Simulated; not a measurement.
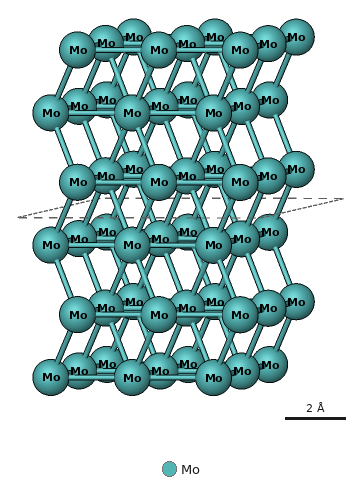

A scan of a crystal of Mo (Im-3m): the crystal is pulled apart rigidly along the normal of the (0 1 1) plane of the conventional cell, at a cut between a plane of Mo below and one of Mo above, 2.22 Å apart. One cut stands in each cell, which starts 8.9 Å high; nothing is relaxed, and the dashed outline marks the cut. The picture shows the perfect crystal around the cut (dashed). The picture is a ball-and-stick view of the layers on both sides of the cut, seen from the side, nearly along the cut plane.

Computed with DFT PBEsol, scalar-relativistic, plane waves, PAW. (plane-wave cutoff 420 eV; k-point mesh 18 × 18 × 6; occupations gaussian; smearing width 0.15 eV; no spin polarisation). Energies (free energies at the smearing named) are counted from the cell as listed in its source, which wasn't relaxed.

Input
```yaml
crystal:
  lattice:
    - [-1.571, 1.571, -1.571]
    - [-1.571, -1.571, 1.571]
    - [0.0, 6.284, 6.284]
  atoms:
    - { symbol: Mo, position: [0.0, 0.0, 0.0] }
    - { symbol: Mo, position: [0.5, 0.5, 0.25] }
    - { symbol: Mo, position: [0.0, 0.0, 0.5] }
    - { symbol: Mo, position: [0.5, 0.5, 0.75] }
basis:
  ecutwfc: 420
kpoints:
  mp_grid: { grid: [18, 18, 6] }
hamiltonian:
  xc: pbesol
scf:
  occupations: { method: gaussian, width: 0.15 }
output:
  forces: true
  stress: true
  eigenvalues: true
```

Launched with:
```bash
dft run input.yaml --threads 2 --pin off --max-ram 5120MiB --backend cpu --events-out ev --progress --plain --runs-dir out
```

Give the energy at each point (the opening: −0.30, −0.15, 0.00, 0.25, 0.50, 0.75, 1.00, 1.50, 2.00, 3.00, 4.50, 6.00 Å).

```csv
opening (Å),ΔE per area (J/m²)
−0.30,0.84
−0.15,0.16
0.00,0.00
0.25,0.48
0.50,1.39
0.75,2.39
1.00,3.31
1.50,4.73
2.00,5.57
3.00,6.27
4.50,6.45
6.00,6.46
```

At the widest opening, 6.00 Å, the energy has risen by 6.46 J/m², where the curve has levelled off: this is the ideal work of separation, the sum of the two unrelaxed surface energies of a slab 8.9 Å thick. The steepest rise lies between 0.50 Å and 0.75 Å, with a mean traction of about 40 GPa. Pressing the cut together by 0.30 Å costs 0.84 J/m².

The computed profile:

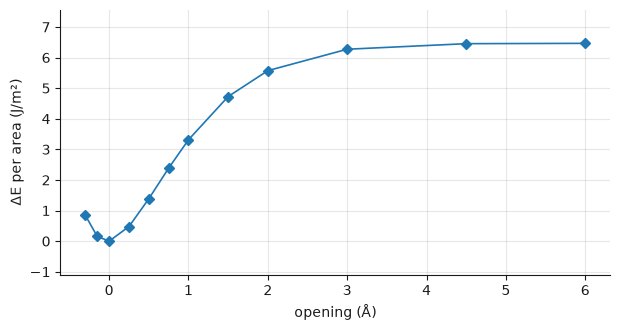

Cost: 12 of the runs behind this (PBEsol single point; inputs of 4 atoms) took 16 to 40 s of wall time each (median 24 s), on 2 threads of Intel Xeon Platinum 8259CL (Skylake/Cascade Lake). The hosts were shared, and the program was a development build.
